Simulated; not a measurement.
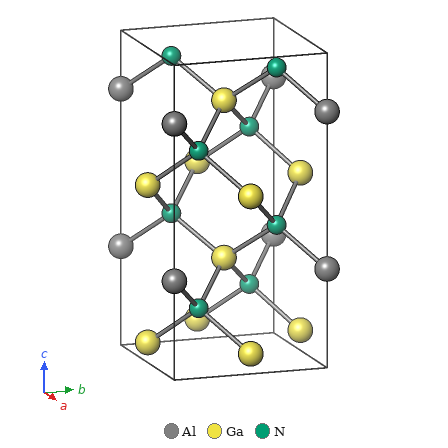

System: AlGa₃N₄, space group P-43m (No. 215). The picture shows the cell.

Structure:
```yaml
crystal:
  lattice:
    - [0.00000, -4.46534, 0.00000]
    - [0.00000, 0.00000, -4.46534]
    - [8.93069, 0.00000, 0.00000]
  atoms:
    - { symbol: Al, position: [0.00000, 0.00000, 0.81385] }
    - { symbol: Al, position: [0.00000, 0.00000, 0.31385] }
    - { symbol: Ga, position: [0.50000, 0.00000, 0.06385] }
    - { symbol: Ga, position: [0.50000, 0.00000, 0.56385] }
    - { symbol: Ga, position: [0.00000, 0.50000, 0.06385] }
    - { symbol: Ga, position: [0.00000, 0.50000, 0.56385] }
    - { symbol: Ga, position: [0.50000, 0.50000, 0.81385] }
    - { symbol: Ga, position: [0.50000, 0.50000, 0.31385] }
    - { symbol: N, position: [0.24465, 0.75535, 0.19153] }
    - { symbol: N, position: [0.24465, 0.75535, 0.69153] }
    - { symbol: N, position: [0.75535, 0.24465, 0.19153] }
    - { symbol: N, position: [0.75535, 0.24465, 0.69153] }
    - { symbol: N, position: [0.24465, 0.24465, 0.93617] }
    - { symbol: N, position: [0.24465, 0.24465, 0.43617] }
    - { symbol: N, position: [0.75535, 0.75535, 0.93617] }
    - { symbol: N, position: [0.75535, 0.75535, 0.43617] }
```

Calculation: rigid slide of a crystal across a plane by tilting cell vector c, one fault a cell, unrelaxed, by plane-wave density functional theory with PAW datasets, free energies less that of the undisturbed cell; scalar-relativistic. Level: r2SCAN, no spin polarisation.

- wave cutoff: 500 eV
- k mesh: 5×5×3
- occupations: Gaussian
- smearing width: 0.05 eV
- k shift: (0, 0, 0) (mesh steps)
- start: relaxed
- height of the cut: 0 (fraction of cell vector c)
- slip vector: (1, -1) (multiples of cell vectors a and b)

The points at slip 0.5833, 0.6667, 0.75, 0.8333 and 0.9167 follow from computed ones by symmetry.

Describe the result: the fault energy, shear traction and gap on the k mesh against slip. The slip takes the values 0.0000, 0.0833, 0.1667, 0.2500, 0.3333, 0.4167, 0.5000, 0.5833, 0.6667, 0.7500, 0.8333, 0.9167.

The highest fault energy among the points, a lower bound to the barrier to rigid slip along this vector, is 31400 mJ/m² at slip 0.25; at slip 0.5 the energy lies below that of the undisturbed crystal (−5.8 mJ/m²), which is therefore not the lowest state along this slip. The shear traction goes from 0 GPa at slip 0.0000 to −149 GPa at 0.9167, not monotonically, with a low of −380 GPa at 0.3333 and a high of 380 GPa at 0.6667. The gap on the k mesh stays open and runs from 2.817 eV at slip 0.0000 to 2.691 eV at 0.9167, with its least value, 2.412 eV, at 0.2500. The spacing at cut is 1.14 Å.

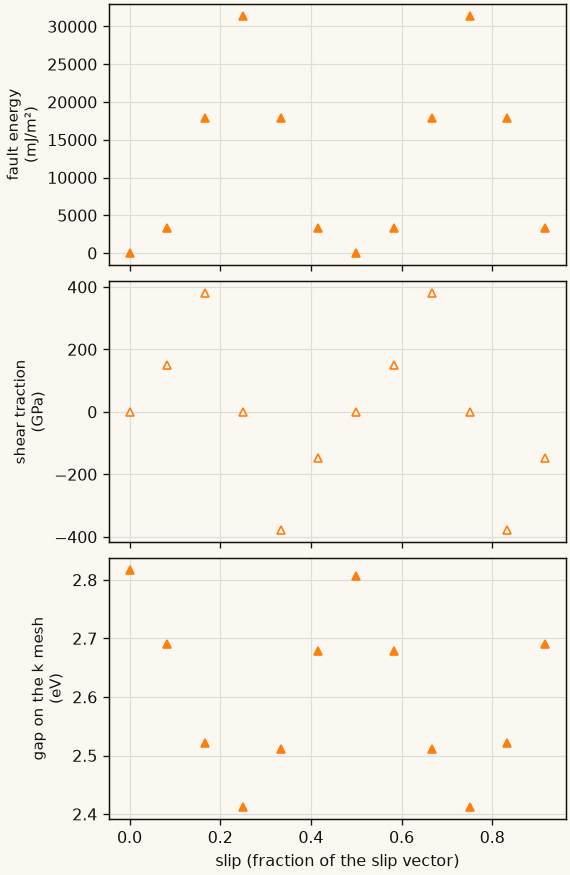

Caveats: atoms far too close at some points of the scan; odd k mesh can miss points on the zone edge.

Run times: 7 of the runs behind this (r2SCAN single point; inputs of 16 atoms) took 16 to 41 s of wall time each (median 34 s), on 2 threads of Intel Xeon Platinum 8259CL (Skylake/Cascade Lake). Launch command: `dft run input.yaml --threads 2 --pin off --max-ram 5120MiB --backend cpu --events-out ev --progress --plain --runs-dir out`. The hosts were shared, so the times are rough. The program was a development build.
